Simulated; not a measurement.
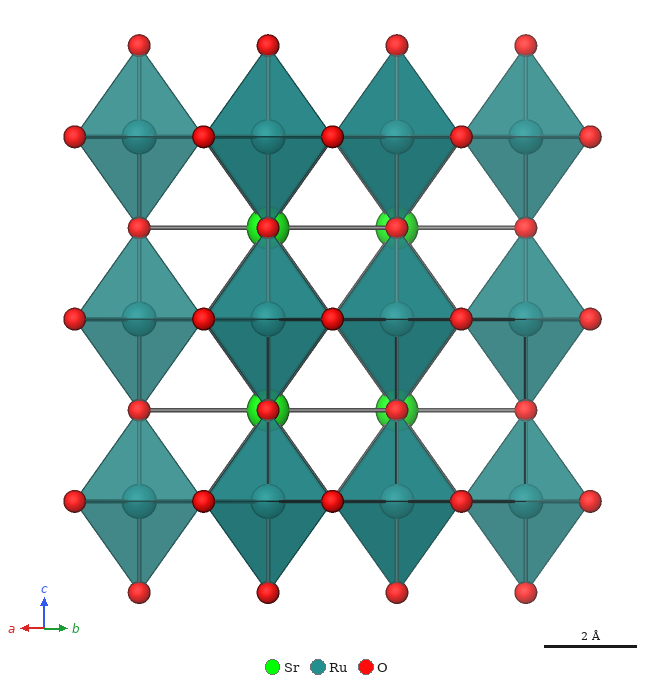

This polyhedral model is shown along [110]. The solid box is one conventional unit cell, and 2×1×2 cells are shown. A few atoms beyond the faces are included.

The cell is given by a = 4.00 Å, b = 4.00 Å, c = 4.00 Å, α = 90.00°, β = 90.00°, γ = 90.00°.

Connected in the drawing: O–Ru up to 2.52 Å, O–Sr up to 3.39 Å (cut-off distances).

The composition is SrRuO$_{3}$.

Describe the environment of the O atoms.

Each O has four Sr and two Ru in a distorted octahedral arrangement (about 2.8 Å to Sr, 2.0 Å to Ru).

Which atoms are bonded to Ru?

Six O in an octahedral arrangement at about 2.0 Å.

What is the topology of the bonding, in broad terms?

The bonds build a three-dimensional framework.

How do the coordination polyhedra connect to each other, and what are they?

The polyhedra are RuO6 octahedra; they share corners.

It goes back to a structure listed in the Materials Project. The cell was then strained or its atoms displaced on purpose. It went into a calculation with the program.

Timing: the PBE single point behind this (5 atoms in its input) took 22 s (wall time) on one thread (processor not recorded). The program was a development build.
